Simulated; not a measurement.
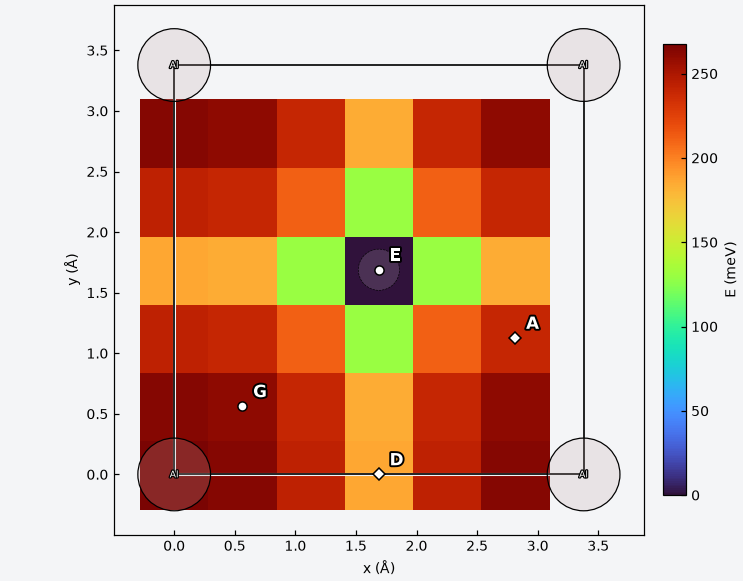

Zn on a ScAl(100) slab cut from the Pm-3m phase (6 atoms of substrate and one adsorbate in a 1 × 1 cell). One Zn atom a 1 × 1 cell is placed over a mesh of places on the rigid (1 0 0) surface, and only its height is relaxed. Places are given modulo a cell vector. The map is drawn in real space over the plane of the surface. The scan uses a 6 × 6 grid. Energies are in meV, from the lowest grid point. With one adsorbate in each 1 × 1 cell, its nearest image is 3.4 Å away, so neighbouring adsorbates interact. Theory: DFT PBE, scalar-relativistic, plane waves, PAW.

In the figure: one coloured cell a grid point, labelled circles for the atoms of the top layer and small ones for the second layer, the outline of one cell of the plane, lettered points.

**Is D the lowest point of the computed grid?**

No. D lies 187 meV above the lowest grid point, which is at a fourfold hollow over a second-layer Sc atom, (3/6, 3/6) of the cell vectors.

**Rank the lettered points by energy, lowest first.**

E (0 meV), D (187 meV), A (240 meV), G (261 meV).
